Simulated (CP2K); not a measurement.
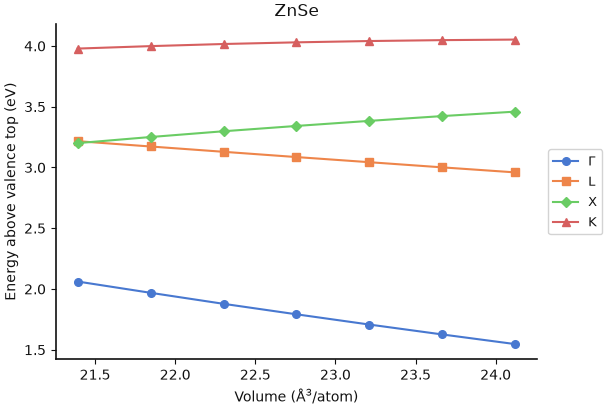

Lowest conduction level at each named k point, counted from the valence-band top at Γ.

System: zincblende ZnSe, space group F-43m (No. 216), 2 atoms in the primitive cell. The cell is scaled uniformly. Computed with CP2K 2026.2: MS2, POTENTIAL_UZH Se GTH-SCAN-q6, Zn GTH-SCAN-q12; TZVP-MOLOPT-SCAN-GTH basis, no spin polarisation, no spin-orbit coupling, 8×8×8 k mesh.

### How does each level move from 21.39 Å³/atom to 24.12 Å³/atom?

Γ falls by 0.51 eV, L falls by 0.26 eV, X rises by 0.26 eV and K rises by 0.07 eV.

### What are the deformation potentials dE/d ln V?

Straight lines against ln V have slopes of −4.3 eV at Γ, −2.1 eV at L, +2.2 eV at X and +0.6 eV at K.

### Which of these conduction levels is lowest, and does that change?

The lowest is the one at Γ, over the whole range, so among these points the gap stays direct.

The values:
```csv
volume,Γ (eV),L (eV),X (eV),K (eV)
21.39 Å³/atom,2.06,3.22,3.20,3.98
21.85 Å³/atom,1.97,3.17,3.25,4.00
22.30 Å³/atom,1.88,3.13,3.30,4.02
22.76 Å³/atom,1.79,3.09,3.34,4.03
23.21 Å³/atom,1.71,3.04,3.38,4.04
23.67 Å³/atom,1.63,3.00,3.42,4.05
24.12 Å³/atom,1.55,2.96,3.46,4.05
```

The potentials were made for another functional. The basis of atomic orbitals isn't converged, which shifts gaps and empty levels. Spin-orbit coupling is left out, which matters for Se. LDA, GGA and most meta-GGA functionals understate gaps.

Timing: 7 timed runs behind this (MS2 single point; inputs of 2 atoms) took 51 to 80 s of wall time each (median 61 s), on 2 threads of Intel Xeon 6975P-C (Granite Rapids). Launch command: `OMP_NUM_THREADS=2 cp2k.psmp -i znse_eos.inp -o znse_eos.out`. The hosts were shared with other jobs, which can slow a run.
